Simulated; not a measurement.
## Geometry relaxation of Ti$_{5}$Co (part 1 of 4)

Ti$_{5}$Co (slab, 6 atoms in the cell), computed with DFT r2SCAN, scalar-relativistic, plane waves, PAW, spin-polarised.

The structure derives from an entry of the Crystallography Open Database. The input holds or restrains some coordinates. It belongs to a series of runs on one base structure; here: Co put at a top Ti site. Figures and captions count atoms from 1; the log counts them from 0 in places.

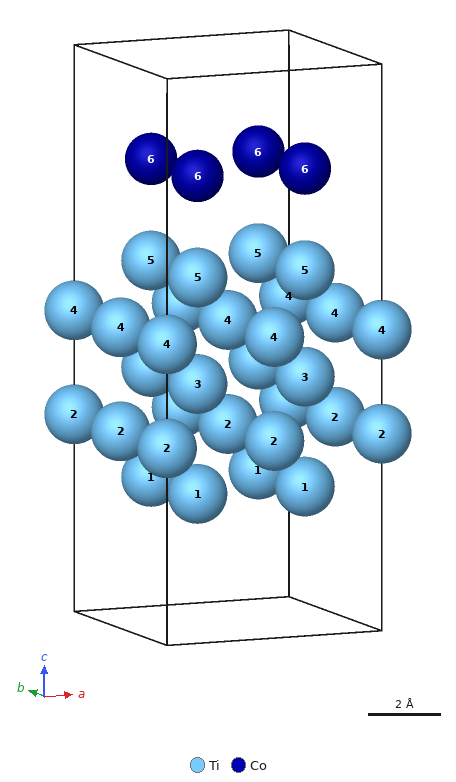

Fig. 1: The input geometry (spheres-only view of the 2 × 2 repeat of the cell, with the vacuum cut short, seen slightly off an axis; atoms are numbered from 1 in the order of the input). An atom can appear more than once, as a periodic image.

## The input
```yaml
crystal:
  lattice:
    - [3.2517897414, 0.0, 0.0]
    - [0.0, 3.2517897414, 0.0]
    - [0.0, 0.0, 25.5035794827]
  atoms:
    - { symbol: Ti, position: [0.5, 0.5, 0.3332865493] }
    - { symbol: Ti, position: [0.0, 0.0, 0.3970381835] }
    - { symbol: Ti, position: [0.5, 0.5, 0.4546167401] }
    - { symbol: Ti, position: [0.0, 0.0, 0.5118512294] }
    - { symbol: Ti, position: [0.5, 0.5, 0.572182928] }
    - { symbol: Co, position: [0.5, 0.5, 0.6843240493], spin: 3.0 }
basis:
  ecutwfc: 500
kpoints:
  mp_grid: { grid: [9, 9, 1] }
hamiltonian:
  xc: r2scan
scf:
  occupations: { method: gaussian, width: 0.1 }
output:
  forces: true
  eigenvalues: true
  populations: true
  write_density: true
  write_potential: true
  elf: true
  volumetric_format: npy
magnetization:
  spin_polarized: true
relax:
  adjacent_minimum: "off"
  f_tol: 0.03
  max_steps: 70
  constraints: [{ sites: [0, 1] }]
efield:
  axis: 3
  dipole_correction: true
  ramp_width: 0.04
```

Launched with:
```bash
dft run input.yaml --threads 2 --pin off --max-ram 5120MiB --backend cpu --events-out ev --progress --plain --runs-dir out
```

## What the program printed
```
Engine: dft, x86_64-unknown-linux-gnu
Pseudopotentials: kind: paw
Pseudopotential: Ti, paw, valence charge 12, recommended cutoff 500 eV (meta_gga), Ti.paw
Pseudopotential: Co, paw, valence charge 17, recommended cutoff 500 eV (meta_gga), Co.paw
Functional definition: r2SCAN
  parameter k0 = 0.174
  parameter k1 = 0.065
  parameter a1 = 4.9479
  exchange = r2scan_x(k0 = k0, k1 = k1, a1 = a1)
  correlation = r2scan_c
Crystal: 6 atoms, lattice volume = 269.678 Å³
Basis set: ecut = 500 eV, 6809 PW (Γ), exchange–correlation on 96×96×768 points (64 copies of the dense FFT grid, shifted against one another)
Bands: 48, of which v1, the nominal top of the filled ones, is band 39 counted from 1 (38 counted from 0)
Symmetry: 8 space group operations
k-points: 15 of 81
Non-local potential: Ti, projectors of the file, l = 0: 3, l = 1: 2, l = 2: 3, l = 3: 1
Non-local potential: Co, projectors of the file, l = 0: 3, l = 1: 2, l = 2: 3, l = 3: 1
PAW form: soft (Blöchl's): semilocal exchange-correlation on the pseudo side does not see the compensation charge
PAW frozen core: Ti, regenerated for the run's functional (the file was generated under x = pbe(κ = 0.804, μ = 0.2195149727645171), c = pbe(β = 0.06672455060314922))
PAW frozen core: Co, regenerated for the run's functional (the file was generated under x = pbe(κ = 0.804, μ = 0.2195149727645171), c = pbe(β = 0.06672455060314922))
PAW one-centre angular grid: Ti, 590 points (default); XC on 160 Gauss nodes
PAW one-centre angular grid: Co, 590 points (default); XC on 160 Gauss nodes
Initial density: superposition of atomic densities (neutral atoms: chi_scale 0, normalization atom)
Starting moments: Σ|m| = 3 μB on 1 of 6 sites
Initial wavefunctions: pseudopotential atomic-orbital guess
Functional: x = r2scan, c = r2scan; τ floored in thin density (d = 2e-4 eV/Å³)
```

The r2SCAN relaxation behind this (6 atoms in its input) took 9 min of wall time on 2 threads of Intel Xeon 6975P-C (Granite Rapids), with a peak memory of 1.6 GiB. The host was shared with other jobs. The program was a development build.
